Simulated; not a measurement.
## Geometry relaxation of CaGa₁₇N₁₈ (part 4 of 4)

CaGa₁₇N₁₈ (defect cell, 36 atoms in the cell); DFT PBEsol, scalar-relativistic, plane waves, PAW, spin-polarised; cutoff 420 eV, 2×2×2 k-mesh, Gaussian smearing of 0.02 eV, collinear spins. The structure derives from a Materials Project entry. It belongs to a series of runs on one base structure; here: Ca_Ga, charge +0, atoms relaxed at the host's cell.

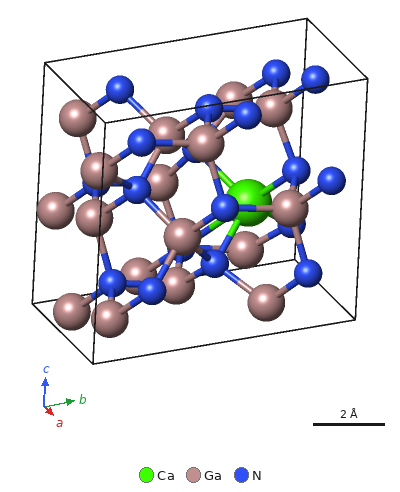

The geometry at step 4 of the log (ball-and-stick view of the cell of the calculation, seen slightly off an axis).

**File populations.tsv**
```
# site	symbol	l	j	q_up	q_dn
# orbitals = lowdin
# n_electrons = 321.000000
# spilling = 0.002933
0	Ca	0_3S	-	0.978967	0.978956
0	Ca	0_4S	-	0.130300	0.134444
0	Ca	1_3P	-	2.982074	2.974079
1	Ga	0_4S	-	0.409635	0.412590
1	Ga	1_4P	-	0.741389	0.747474
1	Ga	2_3D	-	4.987747	4.985704
2	Ga	0_4S	-	0.409635	0.412590
2	Ga	1_4P	-	0.741389	0.747474
2	Ga	2_3D	-	4.987747	4.985704
3	Ga	0_4S	-	0.409635	0.412590
3	Ga	1_4P	-	0.741389	0.747474
3	Ga	2_3D	-	4.987747	4.985704
4	Ga	0_4S	-	0.409635	0.412590
4	Ga	1_4P	-	0.741389	0.747474
4	Ga	2_3D	-	4.987747	4.985704
5	Ga	0_4S	-	0.409635	0.412590
5	Ga	1_4P	-	0.741389	0.747474
5	Ga	2_3D	-	4.987747	4.985704
6	Ga	0_4S	-	0.412741	0.413673
6	Ga	1_4P	-	0.716753	0.718274
6	Ga	2_3D	-	4.989136	4.988831
7	Ga	0_4S	-	0.413074	0.415793
7	Ga	1_4P	-	0.712444	0.718972
7	Ga	2_3D	-	4.989170	4.987824
8	Ga	0_4S	-	0.409635	0.412590
8	Ga	1_4P	-	0.741389	0.747474
8	Ga	2_3D	-	4.987747	4.985704
9	Ga	0_4S	-	0.413532	0.414034
9	Ga	1_4P	-	0.738208	0.739560
9	Ga	2_3D	-	4.988201	4.987875
10	Ga	0_4S	-	0.412077	0.414648
10	Ga	1_4P	-	0.740301	0.746818
10	Ga	2_3D	-	4.988352	4.986464
11	Ga	0_4S	-	0.413532	0.414034
11	Ga	1_4P	-	0.738208	0.739560
11	Ga	2_3D	-	4.988201	4.987875
12	Ga	0_4S	-	0.413532	0.414034
12	Ga	1_4P	-	0.738208	0.739560
12	Ga	2_3D	-	4.988201	4.987875
13	Ga	0_4S	-	0.412642	0.413849
13	Ga	1_4P	-	0.717233	0.719849
13	Ga	2_3D	-	4.988864	4.988303
14	Ga	0_4S	-	0.412077	0.414648
14	Ga	1_4P	-	0.740301	0.746818
14	Ga	2_3D	-	4.988352	4.986464
15	Ga	0_4S	-	0.412642	0.413849
15	Ga	1_4P	-	0.717233	0.719849
15	Ga	2_3D	-	4.988864	4.988303
16	Ga	0_4S	-	0.412077	0.414648
16	Ga	1_4P	-	0.740301	0.746818
16	Ga	2_3D	-	4.988352	4.986464
17	Ga	0_4S	-	0.412642	0.413849
17	Ga	1_4P	-	0.717233	0.719849
17	Ga	2_3D	-	4.988864	4.988303
18	N	0_2S	-	0.715484	0.715761
18	N	1_2P	-	2.229645	2.222535
19	N	0_2S	-	0.700615	0.700491
19	N	1_2P	-	2.163769	2.146461
20	N	0_2S	-	0.700615	0.700491
20	N	1_2P	-	2.163769	2.146461
21	N	0_2S	-	0.700615	0.700491
21	N	1_2P	-	2.163769	2.146461
22	N	0_2S	-	0.700615	0.700491
22	N	1_2P	-	2.163769	2.146461
23	N	0_2S	-	0.700615	0.700491
23	N	1_2P	-	2.163769	2.146461
24	N	0_2S	-	0.701283	0.701407
24	N	1_2P	-	2.155596	2.150545
25	N	0_2S	-	0.712612	0.712285
25	N	1_2P	-	2.165477	2.115278
26	N	0_2S	-	0.700615	0.700491
26	N	1_2P	-	2.163769	2.146461
27	N	0_2S	-	0.722174	0.717591
27	N	1_2P	-	2.290871	2.097763
28	N	0_2S	-	0.704804	0.703446
28	N	1_2P	-	2.182150	2.099504
29	N	0_2S	-	0.722174	0.717591
29	N	1_2P	-	2.290871	2.097763
30	N	0_2S	-	0.722174	0.717591
30	N	1_2P	-	2.290871	2.097763
31	N	0_2S	-	0.702140	0.702080
31	N	1_2P	-	2.163098	2.146799
32	N	0_2S	-	0.704804	0.703446
32	N	1_2P	-	2.182150	2.099504
33	N	0_2S	-	0.702140	0.702080
33	N	1_2P	-	2.163098	2.146799
34	N	0_2S	-	0.704804	0.703446
34	N	1_2P	-	2.182150	2.099504
35	N	0_2S	-	0.702140	0.702080
35	N	1_2P	-	2.163098	2.146799
```

**Trajectory as extended XYZ (Å, eV, eV/Å), 6 frames, from step=1 to step=6**
```
36
Lattice="-4.7742 2.7564 5.1852 0.0000 -5.5128 5.1852 4.7742 2.7564 5.1852" Properties=species:S:1:pos:R:3:forces:R:3 step=1 energy=-72257.31471
Ca    0.0000   -1.8376    7.7735    0.0000   0.0000  -0.3833
Ga   -1.5914    0.9188    7.7735    0.0219  -0.1891  -0.0542
Ga    3.1828   -1.8376    7.7735   -0.1747   0.0756  -0.0542
Ga    1.5914    0.9188    2.5883   -0.1528   0.1135  -0.0542
Ga    1.5914    0.9188    7.7735   -0.0219  -0.1891  -0.0542
Ga   -3.1828   -1.8376    7.7735    0.1747   0.0756  -0.0542
Ga    0.0000    3.6752    7.7735    0.0000   0.0000  -0.1883
Ga    0.0000   -1.8376    2.5883    0.0000   0.0000  -0.0406
Ga   -1.5914    0.9188    2.5883    0.1528   0.1135  -0.0542
Ga   -1.5914   -0.9188   10.3661    0.3759  -0.2171  -0.0355
Ga    1.5914   -0.9188    5.1809    0.1685   0.0973   0.2131
Ga    1.5914   -0.9188   10.3661   -0.3759  -0.2171  -0.0355
Ga    0.0000    1.8376    5.1809    0.0000   0.4341  -0.0355
Ga    0.0000    1.8376   10.3661    0.0000  -0.0134  -0.0152
Ga    0.0000   -3.6752    5.1809    0.0000  -0.1946   0.2131
Ga    3.1828    1.8376    5.1809   -0.0116   0.0067  -0.0152
Ga   -1.5914   -0.9188    5.1809   -0.1685   0.0973   0.2131
Ga   -3.1828    1.8376    5.1809    0.0116   0.0067  -0.0152
N     0.0000   -1.8376    9.7265    0.0000   0.0000   5.0950
N    -1.5914    0.9188    9.7265   -0.0150   0.0622  -0.0104
N     3.1828   -1.8376    9.7265    0.0614  -0.0181  -0.0104
N     1.5914    0.9188    4.5413    0.0464  -0.0441  -0.0104
N     1.5914    0.9188    9.7265    0.0150   0.0622  -0.0104
N    -3.1828   -1.8376    9.7265   -0.0614  -0.0181  -0.0104
N     0.0000    3.6752    9.7265    0.0000   0.0000   0.0402
N     0.0000   -1.8376    4.5413    0.0000   0.0000  -0.0577
N    -1.5914    0.9188    4.5413   -0.0464  -0.0441  -0.0104
N    -1.5914   -0.9188    7.1339   -4.4401   2.5635  -1.6712
N    -3.1828    1.8376    7.1339   -0.0520  -0.0300  -0.0257
N     1.5914   -0.9188    7.1339    4.4401   2.5635  -1.6712
N     0.0000   -3.6752    7.1339    0.0000  -5.1270  -1.6712
N     0.0000    1.8376    7.1339    0.0000  -0.0483   0.1751
N     0.0000    1.8376   12.3191    0.0000   0.0600  -0.0257
N    -1.5914   -0.9188   12.3191   -0.0419   0.0242   0.1751
N     3.1828    1.8376    7.1339    0.0520  -0.0300  -0.0257
N     1.5914   -0.9188   12.3191    0.0419   0.0242   0.1751
36
Lattice="-4.7742 2.7564 5.1852 0.0000 -5.5128 5.1852 4.7742 2.7564 5.1852" Properties=species:S:1:pos:R:3:forces:R:3 step=2 energy=-72259.36808
Ca    0.0000   -1.8376    7.7383    0.0000   0.0000  -0.0978
Ga   -1.6076    0.9452    7.7792    0.1403  -0.4164  -0.0573
Ga    3.2137   -1.8368    7.7792   -0.4307   0.0867  -0.0573
Ga    1.6062    0.8916    2.5940   -0.2904   0.3297  -0.0573
Ga    1.6076    0.9452    7.7792   -0.1403  -0.4164  -0.0573
Ga   -3.2137   -1.8368    7.7792    0.4307   0.0867  -0.0573
Ga    0.0000    3.6752    7.7781    0.0000   0.0000  -0.2322
Ga    0.0000   -1.8376    2.5930    0.0000   0.0000  -0.1746
Ga   -1.6062    0.8916    2.5940    0.2904   0.3297  -0.0573
Ga   -1.5973   -0.9154   10.3991    0.4300  -0.2482  -0.1624
Ga    1.6099   -0.9081    5.1489    0.1603   0.0925   0.4107
Ga    1.5973   -0.9154   10.3991   -0.4300  -0.2482  -0.1624
Ga    0.0000    1.8308    5.2139    0.0000   0.4965  -0.1624
Ga    0.0000    1.8392   10.3606    0.0000  -0.0051  -0.0066
Ga    0.0000   -3.6965    5.1489    0.0000  -0.1850   0.4107
Ga    3.1842    1.8368    5.1754   -0.0044   0.0026  -0.0066
Ga   -1.6099   -0.9081    5.1489   -0.1603   0.0925   0.4107
Ga   -3.1842    1.8368    5.1754    0.0044   0.0026  -0.0066
N     0.0000   -1.8376    9.8507    0.0000   0.0000   1.6693
N    -1.5831    0.9125    9.7260   -0.0654   0.0483  -0.1011
N     3.1732   -1.8416    9.7260    0.0745   0.0325  -0.1011
N     1.5901    0.9291    4.5408    0.0091  -0.0807  -0.1011
N     1.5831    0.9125    9.7260    0.0654   0.0483  -0.1011
N    -3.1732   -1.8416    9.7260   -0.0745   0.0325  -0.1011
N     0.0000    3.6752    9.7269    0.0000   0.0000   0.0627
N     0.0000   -1.8376    4.5458    0.0000   0.0000   0.0774
N    -1.5901    0.9291    4.5408   -0.0091  -0.0807  -0.1011
N    -1.7230   -0.8428    7.0777   -1.5952   0.9210  -0.5927
N    -3.1941    1.8310    7.1235    0.0632   0.0365   0.1042
N     1.7230   -0.8428    7.0777    1.5952   0.9210  -0.5927
N     0.0000   -3.8271    7.0777    0.0000  -1.8419  -0.5927
N     0.0000    1.8367    7.1605    0.0000  -0.1504   0.1282
N     0.0000    1.8507   12.3087    0.0000  -0.0730   0.1042
N    -1.5921   -0.9184   12.3457   -0.1303   0.0752   0.1282
N     3.1941    1.8310    7.1235   -0.0632   0.0365   0.1042
N     1.5921   -0.9184   12.3457    0.1303   0.0752   0.1282
36
Lattice="-4.7742 2.7564 5.1852 0.0000 -5.5128 5.1852 4.7742 2.7564 5.1852" Properties=species:S:1:pos:R:3:forces:R:3 step=3 energy=-72259.46983
Ca    0.0000   -1.8376    7.6825    0.0000   0.0000  -0.1375
Ga   -1.6015    0.9086    7.7816   -0.2954   0.7213   0.0362
Ga    3.1790   -1.8238    7.7816    0.7724  -0.1048   0.0362
Ga    1.5775    0.9152    2.5964    0.4770  -0.6165   0.0362
Ga    1.6015    0.9086    7.7816    0.2954   0.7213   0.0362
Ga   -3.1790   -1.8238    7.7816   -0.7724  -0.1048   0.0362
Ga    0.0000    3.6752    7.7702    0.0000   0.0000   0.0165
Ga    0.0000   -1.8376    2.5733    0.0000   0.0000   0.5839
Ga   -1.5775    0.9152    2.5964   -0.4770  -0.6165   0.0362
Ga   -1.5482   -0.9437   10.3821   -1.0713   0.6185   0.4798
Ga    1.6530   -0.8832    5.2076   -0.3979  -0.2297  -1.0820
Ga    1.5482   -0.9437   10.3821    1.0713   0.6185   0.4798
Ga    0.0000    1.8875    5.1969    0.0000  -1.2371   0.4798
Ga    0.0000    1.8373   10.3324    0.0000   0.0166   0.5074
Ga    0.0000   -3.7463    5.2076    0.0000   0.4594  -1.0820
Ga    3.1825    1.8378    5.1472    0.0144  -0.0083   0.5074
Ga   -1.6530   -0.8832    5.2076    0.3979  -0.2297  -1.0820
Ga   -3.1825    1.8378    5.1472   -0.0144  -0.0083   0.5074
N     0.0000   -1.8376    9.8910    0.0000   0.0000  -0.0794
N    -1.5784    0.9098    9.7110   -0.0142  -0.2594   0.1848
N     3.1685   -1.8443    9.7110   -0.2176   0.1420   0.1848
N     1.5901    0.9345    4.5258   -0.2318   0.1174   0.1848
N     1.5784    0.9098    9.7110    0.0142  -0.2594   0.1848
N    -3.1685   -1.8443    9.7110    0.2176   0.1420   0.1848
N     0.0000    3.6752    9.7275    0.0000   0.0000  -0.1495
N     0.0000   -1.8376    4.6135    0.0000   0.0000  -0.0600
N    -1.5901    0.9345    4.5258    0.2318   0.1174   0.1848
N    -1.8071   -0.7943    7.0537   -0.0386   0.0223   0.1854
N    -3.1916    1.8325    7.1290    0.2323   0.1341  -0.1287
N     1.8071   -0.7943    7.0537    0.0386   0.0223   0.1854
N     0.0000   -3.9242    7.0537    0.0000  -0.0446   0.1854
N     0.0000    1.8072    7.1823    0.0000   0.2701  -0.4621
N     0.0000    1.8478   12.3142    0.0000  -0.2683  -0.1287
N    -1.6177   -0.9036   12.3675    0.2339  -0.1350  -0.4621
N     3.1916    1.8325    7.1290   -0.2323   0.1341  -0.1287
N     1.6177   -0.9036   12.3675   -0.2339  -0.1350  -0.4621
36
Lattice="-4.7742 2.7564 5.1852 0.0000 -5.5128 5.1852 4.7742 2.7564 5.1852" Properties=species:S:1:pos:R:3:forces:R:3 step=4 energy=-72259.78864
Ca    0.0000   -1.8376    7.6890    0.0000   0.0000   0.0915
Ga   -1.6073    0.9374    7.7801    0.0503  -0.0117   0.0449
Ga    3.2068   -1.8331    7.7801   -0.0353  -0.0377   0.0449
Ga    1.5995    0.8957    2.5949    0.0150   0.0494   0.0449
Ga    1.6073    0.9374    7.7801   -0.0503  -0.0117   0.0449
Ga   -3.2068   -1.8331    7.7801    0.0353  -0.0377   0.0449
Ga    0.0000    3.6752    7.7665    0.0000   0.0000   0.0099
Ga    0.0000   -1.8376    2.6033    0.0000   0.0000  -0.0609
Ga   -1.5995    0.8957    2.5949   -0.0150   0.0494   0.0449
Ga   -1.5856   -0.9222   10.4015   -0.0333   0.0192  -0.0383
Ga    1.6313   -0.8958    5.1555    0.0309   0.0179  -0.0869
Ga    1.5856   -0.9222   10.4015    0.0333   0.0192  -0.0383
Ga    0.0000    1.8443    5.2163    0.0000  -0.0384  -0.0383
Ga    0.0000    1.8360   10.3655    0.0000   0.0403   0.0323
Ga    0.0000   -3.7213    5.1555    0.0000  -0.0357  -0.0869
Ga    3.1814    1.8384    5.1803    0.0349  -0.0201   0.0323
Ga   -1.6313   -0.8958    5.1555   -0.0309   0.0179  -0.0869
Ga   -3.1814    1.8384    5.1803   -0.0349  -0.0201   0.0323
N     0.0000   -1.8376    9.9166    0.0000   0.0000  -0.0127
N    -1.5795    0.9064    9.7176    0.0125  -0.0153  -0.0034
N     3.1661   -1.8417    9.7176   -0.0195  -0.0032  -0.0034
N     1.5866    0.9353    4.5324   -0.0070   0.0185  -0.0034
N     1.5795    0.9064    9.7176   -0.0125  -0.0153  -0.0034
N    -3.1661   -1.8417    9.7176    0.0195  -0.0032  -0.0034
N     0.0000    3.6752    9.7325    0.0000   0.0000  -0.0509
N     0.0000   -1.8376    4.5844    0.0000   0.0000   0.0278
N    -1.5866    0.9353    4.5324    0.0070   0.0185  -0.0034
N    -1.8181   -0.7879    7.0384   -0.0291   0.0168   0.0103
N    -3.1884    1.8343    7.1374   -0.0106  -0.0061  -0.0174
N     1.8181   -0.7879    7.0384    0.0291   0.0168   0.0103
N     0.0000   -3.9369    7.0384    0.0000  -0.0336   0.0103
N     0.0000    1.8220    7.1671    0.0000  -0.0084   0.0158
N     0.0000    1.8441   12.3226    0.0000   0.0122  -0.0174
N    -1.6049   -0.9110   12.3523   -0.0072   0.0042   0.0158
N     3.1884    1.8343    7.1374    0.0106  -0.0061  -0.0174
N     1.6049   -0.9110   12.3523    0.0072   0.0042   0.0158
36
Lattice="-4.7742 2.7564 5.1852 0.0000 -5.5128 5.1852 4.7742 2.7564 5.1852" Properties=species:S:1:pos:R:3:forces:R:3 step=5 energy=-72259.79145
Ca    0.0000   -1.8376    7.6926    0.0000   0.0000   0.0457
Ga   -1.6039    0.9365    7.7823    0.0050  -0.0159   0.0004
Ga    3.2044   -1.8357    7.7823   -0.0163   0.0036   0.0004
Ga    1.6005    0.8991    2.5971   -0.0113   0.0123   0.0004
Ga    1.6039    0.9365    7.7823   -0.0050  -0.0159   0.0004
Ga   -3.2044   -1.8357    7.7823    0.0163   0.0036   0.0004
Ga    0.0000    3.6752    7.7649    0.0000   0.0000  -0.0140
Ga    0.0000   -1.8376    2.5989    0.0000   0.0000  -0.0053
Ga   -1.6005    0.8991    2.5971    0.0113   0.0123   0.0004
Ga   -1.5875   -0.9210   10.4006    0.0096  -0.0056  -0.0058
Ga    1.6332   -0.8946    5.1495   -0.0009  -0.0005  -0.0133
Ga    1.5875   -0.9210   10.4006   -0.0096  -0.0056  -0.0058
Ga    0.0000    1.8420    5.2154    0.0000   0.0111  -0.0058
Ga    0.0000    1.8385   10.3692    0.0000   0.0013   0.0156
Ga    0.0000   -3.7235    5.1495    0.0000   0.0010  -0.0133
Ga    3.1836    1.8371    5.1840    0.0011  -0.0006   0.0156
Ga   -1.6332   -0.8946    5.1495    0.0009  -0.0005  -0.0133
Ga   -3.1836    1.8371    5.1840   -0.0011  -0.0006   0.0156
N     0.0000   -1.8376    9.9208    0.0000   0.0000  -0.0259
N    -1.5764    0.9059    9.7177   -0.0110   0.0041   0.0032
N     3.1641   -1.8441    9.7177    0.0090   0.0075   0.0032
N     1.5877    0.9383    4.5325   -0.0019  -0.0116   0.0032
N     1.5764    0.9059    9.7177    0.0110   0.0041   0.0032
N    -3.1641   -1.8441    9.7177   -0.0090   0.0075   0.0032
N     0.0000    3.6752    9.7298    0.0000   0.0000  -0.0013
N     0.0000   -1.8376    4.5814    0.0000   0.0000   0.0252
N    -1.5877    0.9383    4.5325    0.0019  -0.0116   0.0032
N    -1.8191   -0.7873    7.0362   -0.0116   0.0067  -0.0035
N    -3.1869    1.8352    7.1394   -0.0058  -0.0034  -0.0106
N     1.8191   -0.7873    7.0362    0.0116   0.0067  -0.0035
N     0.0000   -3.9381    7.0362    0.0000  -0.0134  -0.0035
N     0.0000    1.8214    7.1672    0.0000   0.0068   0.0024
N     0.0000    1.8424   12.3246    0.0000   0.0067  -0.0106
N    -1.6054   -0.9107   12.3524    0.0059  -0.0034   0.0024
N     3.1869    1.8352    7.1394    0.0058  -0.0034  -0.0106
N     1.6054   -0.9107   12.3524   -0.0059  -0.0034   0.0024
36
Lattice="-4.7742 2.7564 5.1852 0.0000 -5.5128 5.1852 4.7742 2.7564 5.1852" Properties=species:S:1:pos:R:3:forces:R:3 step=6 energy=-72259.79165
Ca    0.0000   -1.8376    7.6955    0.0000   0.0000   0.0049
Ga   -1.6037    0.9360    7.7821    0.0025  -0.0065   0.0013
Ga    3.2039   -1.8356    7.7821   -0.0069   0.0011   0.0013
Ga    1.6002    0.8995    2.5969   -0.0044   0.0054   0.0013
Ga    1.6037    0.9360    7.7821   -0.0025  -0.0065   0.0013
Ga   -3.2039   -1.8356    7.7821    0.0069   0.0011   0.0013
Ga    0.0000    3.6752    7.7644    0.0000   0.0000   0.0007
Ga    0.0000   -1.8376    2.5994    0.0000   0.0000  -0.0019
Ga   -1.6002    0.8995    2.5969    0.0044   0.0054   0.0013
Ga   -1.5873   -0.9212   10.4004   -0.0004   0.0002  -0.0011
Ga    1.6328   -0.8949    5.1489    0.0045   0.0026  -0.0032
Ga    1.5873   -0.9212   10.4004    0.0004   0.0002  -0.0011
Ga    0.0000    1.8423    5.2152    0.0000  -0.0004  -0.0011
Ga    0.0000    1.8386   10.3699    0.0000   0.0023   0.0014
Ga    0.0000   -3.7230    5.1489    0.0000  -0.0052  -0.0032
Ga    3.1837    1.8371    5.1847    0.0020  -0.0011   0.0014
Ga   -1.6328   -0.8949    5.1489   -0.0045   0.0026  -0.0032
Ga   -3.1837    1.8371    5.1847   -0.0020  -0.0011   0.0014
N     0.0000   -1.8376    9.9203    0.0000   0.0000  -0.0041
N    -1.5767    0.9059    9.7177   -0.0021   0.0008   0.0019
N     3.1643   -1.8439    9.7177    0.0018   0.0014   0.0019
N     1.5876    0.9380    4.5325   -0.0004  -0.0023   0.0019
N     1.5767    0.9059    9.7177    0.0021   0.0008   0.0019
N    -3.1643   -1.8439    9.7177   -0.0018   0.0014   0.0019
N     0.0000    3.6752    9.7297    0.0000   0.0000  -0.0021
N     0.0000   -1.8376    4.5831    0.0000   0.0000  -0.0053
N    -1.5876    0.9380    4.5325    0.0004  -0.0023   0.0019
N    -1.8193   -0.7872    7.0355   -0.0022   0.0012   0.0009
N    -3.1872    1.8350    7.1394    0.0004   0.0002  -0.0008
N     1.8193   -0.7872    7.0355    0.0022   0.0012   0.0009
N     0.0000   -3.9383    7.0355    0.0000  -0.0025   0.0009
N     0.0000    1.8216    7.1671    0.0000   0.0015  -0.0009
N     0.0000    1.8427   12.3246    0.0000  -0.0005  -0.0008
N    -1.6052   -0.9108   12.3523    0.0013  -0.0008  -0.0009
N     3.1872    1.8350    7.1394   -0.0004   0.0002  -0.0008
N     1.6052   -0.9108   12.3523   -0.0013  -0.0008  -0.0009
```

**Results in brief**

- outcome: converged
- electrons treated: 321
- free energy: −72259.7917 eV
- Fermi energy: 9.726 eV
- gap on the k-point mesh: none (metallic)
- net moment of the cell: 1.00 μB
- integrated absolute moment: 1.13 μB
- final volume: 409.41 Å³
- largest force (length of the vector) at the end: 0.007 eV/Å
- hardware: 8 threads of Arm Neoverse V1, 24 GiB of memory available, shared host
- wall time: 90 s (CPU time 12 min)
- peak memory: 1.7 GiB
